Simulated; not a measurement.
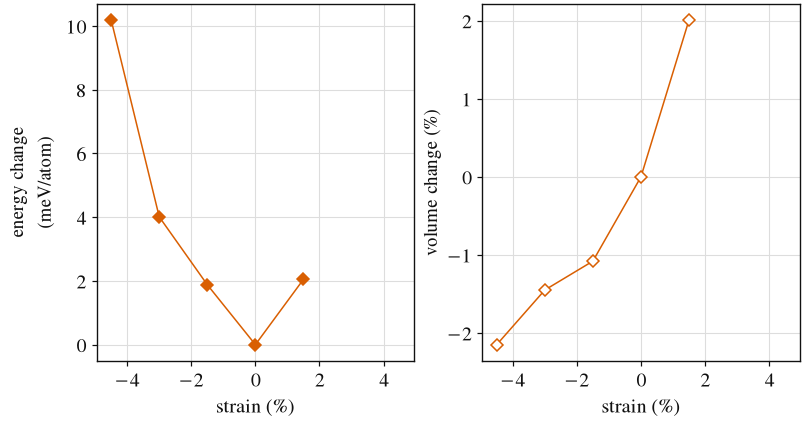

Plotted: energy change and volume change against strain for In₂Bi, space group P6_3/mmc (No. 194).

Cell as given: a = 5.641 Å, b = 5.641 Å, c = 6.359 Å, α = 90.00°, β = 90.00°, γ = 120.00°; 6 atoms.

Computed with an electronic-structure code: energy, stress and cell of a relaxed crystal along a series of strains, atoms and what the cell freedom names relaxed within the symmetry; plane waves with PAW datasets, Γ-centred k mesh; energies extrapolated to zero smearing. Level: r2SCAN, no spin polarisation.

wave cutoff 500 eV; k mesh 6×6×6; occupations Gaussian; smearing width 0.1 eV; strain kind biaxial in the ab plane; cell freedom length and tilt of c free.

The points at strain 3.0 % and 4.5 % are left out of the plot. What values does the calculation give there?

| strain (%) | energy change (meV/atom) | volume change (%) |
| --- | --- | --- |
| 3.0 | 10.00 | 4.55 |
| 4.5 | 23.87 | 7.25 |

Wall time of the runs with 6 atoms in the input: r2SCAN single point, 26 s; r2SCAN cell relaxation (6 runs), 83 s to 3.6 min each. They ran on one thread of Arm Neoverse V2. The times give a sense of scale, and aren't a controlled comparison. The hosts were shared, and the program was a development build.
